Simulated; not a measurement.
## NbP: 5 runs along one coordinate

System: NbP (Pmn2₁, 8 atoms in the cell).
Method: DFT PBEsol, scalar-relativistic, plane waves, PAW, no spin polarisation.

The 5 runs differ only in the geometry, by a shift of atoms along one path in a fixed cell. The shift s is measured from run 3: Nb1 moves along the Cartesian direction (0.00, 1.00, 0.00), and Nb2, Nb3, Nb4, P5, P6, P7 and P8 with it in fixed proportion. The structure derives from a Materials Project entry.

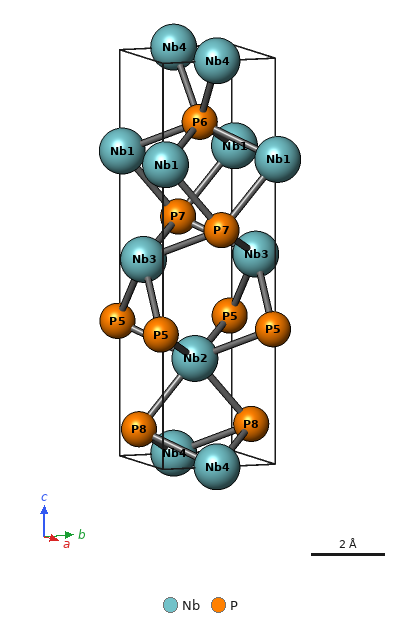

Figure 1. The structure of run 3 (ball-and-stick view of the cell of the calculation, set on other vectors, seen slightly off an axis; atoms are numbered from 1 in the order of the input). An atom can appear more than once, as a periodic image.

### Input of run 3
```yaml
crystal:
  lattice:
    - [0.0, -3.3202500371, 0.0]
    - [-3.3202500371, 0.0, 0.0]
    - [0.0, 0.0, -11.2903878865]
  atoms:
    - { symbol: Nb, position: [-0.0225886602, 0.0, 0.2498125512] }
    - { symbol: Nb, position: [0.5225886602, 0.5, 0.7498125512] }
    - { symbol: Nb, position: [-0.0191826493, 0.5, 0.4998125512] }
    - { symbol: Nb, position: [0.5191826493, 0.0, 0.9998125512] }
    - { symbol: P, position: [0.0200117646, 0.0, 0.6675588738] }
    - { symbol: P, position: [0.4799882354, 0.5, 0.1675588738] }
    - { symbol: P, position: [0.4789119298, 1.0, 0.4175588738] }
    - { symbol: P, position: [0.0210880702, 0.5, 0.9175588738] }
basis:
  ecutwfc: 420
kpoints:
  mp_grid: { grid: [14, 14, 4] }
hamiltonian:
  xc: pbesol
scf:
  occupations: { method: gaussian, width: 0.15 }
output:
  forces: true
  stress: true
  eigenvalues: true
```

Command:
```bash
dft run input.yaml --threads 2 --pin off --max-ram 5120MiB --backend cpu --events-out ev --progress --plain --runs-dir out
```

Run 4 differs from it as follows:
```diff
-    - { symbol: Nb, position: [-0.0225886602, 0.0, 0.2498125512] }
-    - { symbol: Nb, position: [0.5225886602, 0.5, 0.7498125512] }
-    - { symbol: Nb, position: [-0.0191826493, 0.5, 0.4998125512] }
-    - { symbol: Nb, position: [0.5191826493, 0.0, 0.9998125512] }
-    - { symbol: P, position: [0.0200117646, 0.0, 0.6675588738] }
-    - { symbol: P, position: [0.4799882354, 0.5, 0.1675588738] }
-    - { symbol: P, position: [0.4789119298, 1.0, 0.4175588738] }
-    - { symbol: P, position: [0.0210880702, 0.5, 0.9175588738] }
+    - { symbol: Nb, position: [-0.0564716506, 0.0, 0.2498125512] }
+    - { symbol: Nb, position: [0.5564716506, 0.5, 0.7498125512] }
+    - { symbol: Nb, position: [-0.0479566231, 0.5, 0.4998125512] }
+    - { symbol: Nb, position: [0.5479566231, 0.0, 0.9998125512] }
+    - { symbol: P, position: [0.0500294115, 0.0, 0.6675588738] }
+    - { symbol: P, position: [0.4499705885, 0.5, 0.1675588738] }
+    - { symbol: P, position: [0.4472798246, 1.0, 0.4175588738] }
+    - { symbol: P, position: [0.0527201754, 0.5, 0.9175588738] }
```

### Results, with one run withheld

| run | shift s of Nb1 (Å) | free energy per atom, from the lowest run given (meV) | pressure (GPa) | force along the path (eV/Å) |
| --- | --- | --- | --- | --- |
| 1 | −0.3750 | 79.08 | 0.07 | 4.162 |
| 2 | −0.0375 | 0.00 | 0.00 | −0.544 |
| 3 | 0.0000 | 3.83 | 0.00 | −1.088 |
| 4 | 0.1125 | ? | ? | ? |
| 5 | 0.1875 | 60.62 | 0.06 | −3.705 |

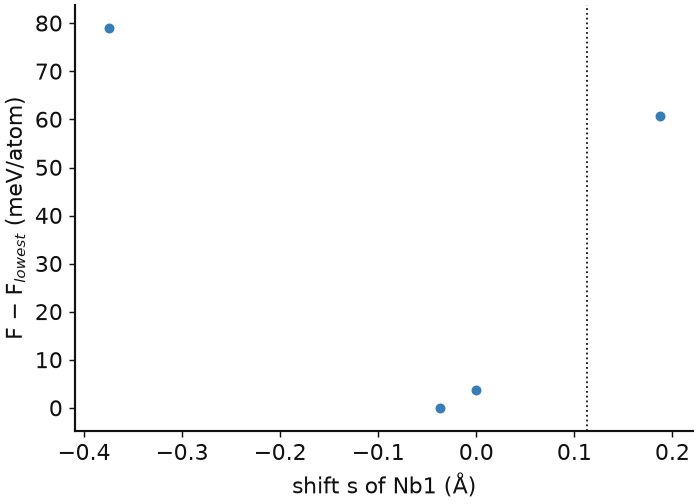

Figure 2. Free energy per atom of the runs given; the dotted line marks run 4.

What should run 4 give?

A quadratic polynomial in the coordinate, fitted to the 4 runs given, misses them by at most 0.01 meV per atom. With x = s + 0.0562, it reads F = −0.94538 + 34.429 x + 895.38 x² (meV per atom). At run 4 it gives 30.35 meV per atom, and the run itself gives 30.52. The slope of the fit gives a force −dF/ds of −2.692 eV/Å along the path (summed over the atoms that move), and the printed forces give −2.699 eV/Å. The fit has its minimum at s = −0.0754 Å.

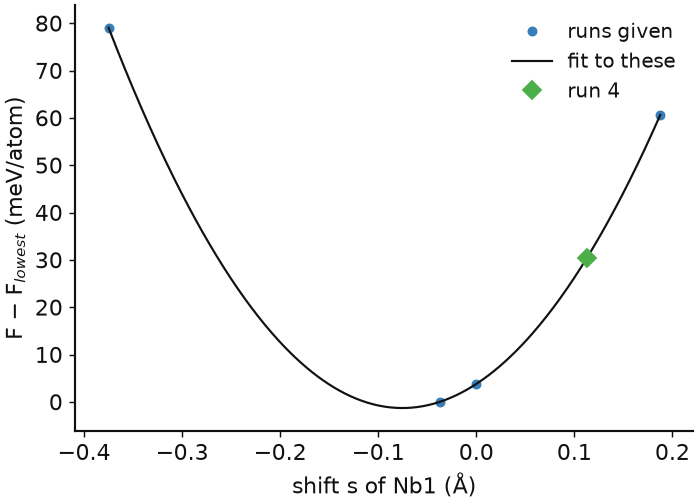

Figure 3. The fit and the withheld run.

### Output, shortened to warnings, some set-up lines, iterations and results (run 4)
```
Basis set: ecut = 420 eV, 2477 PW (Γ), exchange–correlation on 48×48×160 points (8 copies of the dense FFT grid, shifted against one another)
Symmetry: 4 space group operations
k-points: 192 of 784 (time reversal used)
Initial density: superposition of atomic densities (neutral atoms: chi_scale 0, normalization atom), corrected by the library's trained network
[...]
SCF iter   1: F=—  HF=-20950.578738 eV  |F-HF|=—  |Δ(HF+E_count)|=         —  Δρ=8.30e-3  dr2=5.19e-2  ethr=1.77e-3  ⟨swp⟩=5.8  Hψ=34560  notcnv=0
SCF iter   2: F=—  HF=-20950.571751 eV  |F-HF|=—  |Δ(HF+E_count)|=   6.99e-3  Δρ=4.67e-3  dr2=1.64e-2  ethr=7.21e-5  ⟨swp⟩=1.1  Hψ=9995  notcnv=0
SCF iter   3: F=—  HF=-20950.569590 eV  |F-HF|=—  |Δ(HF+E_count)|=   2.16e-3  Δρ=6.05e-4  dr2=5.06e-4  ethr=2.28e-5  ⟨swp⟩=2.6  Hψ=12482  notcnv=0
SCF iter   4: F=—  HF=-20950.569480 eV  |F-HF|=—  |Δ(HF+E_count)|=   1.10e-4  Δρ=1.11e-4  dr2=1.22e-5  ethr=7.02e-7  ⟨swp⟩=2.0  Hψ=11021  notcnv=0
SCF iter   5: F=—  HF=-20950.569467 eV  |F-HF|=—  |Δ(HF+E_count)|=   1.33e-5  Δρ=2.75e-5  dr2=1.03e-6  ethr=1.70e-8  ⟨swp⟩=2.9  Hψ=14841  notcnv=0
SCF iter   6: F=-20950.569466 eV  HF=-20950.569466 eV  |F-HF|=7.04e-9  |Δ(HF+E_count)|=   1.94e-7  Δρ=5.14e-6  dr2=3.11e-8  ethr=1.39e-10  ⟨swp⟩=9.3  Hψ=35018  notcnv=0
SCF 1 converged in 6 iterations: F = -20950.569466 eV  dr2 = 3.11e-8
SCF converged after 6 iterations
Free energy (F): -20950.569466 eV
Harris-Foulkes:  -20950.569466 eV  (|F-HF|=7.04e-9)
Internal energy: -20950.556407 eV  (E = F + TS)
E sigma→0 (E₀):  -20950.562937 eV
Entropy (-TS):   -0.013060 eV (-1.632 meV/atom)
Fermi energy:    15.384652 eV
--- Per-component energies (eV) ---
  E_band       = -255.049055
  E_kinetic    = 1874.829898
  E_local      = -3377.486601  (includes V_loc(G=0)·N_el)
  E_nonlocal   = 618.260239
  E_hartree    = 1099.313403
  E_xc         = -951.302117
  E_vxc        = -1105.123107  (∫ρ·V_xc dr)
  E_paw        = -14286.911169  (= ΣΔE_a)
  E_vpaw       = -464.153828  (= ΣTr[D̂ρ^β])
  E_aug_tail   = 0.000041  (compensation charges beyond the density's cutoff)
  E_ewald      = -5928.199320
  E_core_change = 0.939220  (= ΣΔE_core)
  E_smearing   = -0.013060  (= −TS)
  E_closure    = 0.000000  (closes the sum)
  Σ components = -20950.569466   (vs F -20950.569466, Δ=0.00e0)
--- Forces (eV/Å), atoms counted from 1 ---
  atom   1  Nb     0.00000000    -0.56490273    -0.06946146
  atom   2  Nb     0.00000000     0.56490273    -0.06946146
  atom   3  Nb     0.00000000    -0.50072721    -0.08506292
  atom   4  Nb     0.00000000     0.50072721    -0.08506292
  atom   5  P      0.00000000     0.19586566     0.10933415
  atom   6  P      0.00000000    -0.19586566     0.10933415
  atom   7  P      0.00000000    -0.19925536     0.04519945
  atom   8  P      0.00000000     0.19925536     0.04519945
  max |Σ_I F_I| component: 1.84e-5 eV/Å
--- Stress (GPa, compression-positive) ---
       -0.637525       0.000000       0.000000
        0.000000      -0.248911       0.000000
        0.000000       0.000000       0.985777
  P = ⅓ Tr σ = 0.0331 GPa (0.331 kbar)
```

Cost: 5 timed runs behind this (PBEsol single point; inputs of 8 atoms) took 18 to 19 s of wall time each (median 19 s), on 2 threads of Intel Xeon 6975P-C (Granite Rapids). The hosts were shared with other jobs. The program was a development build.
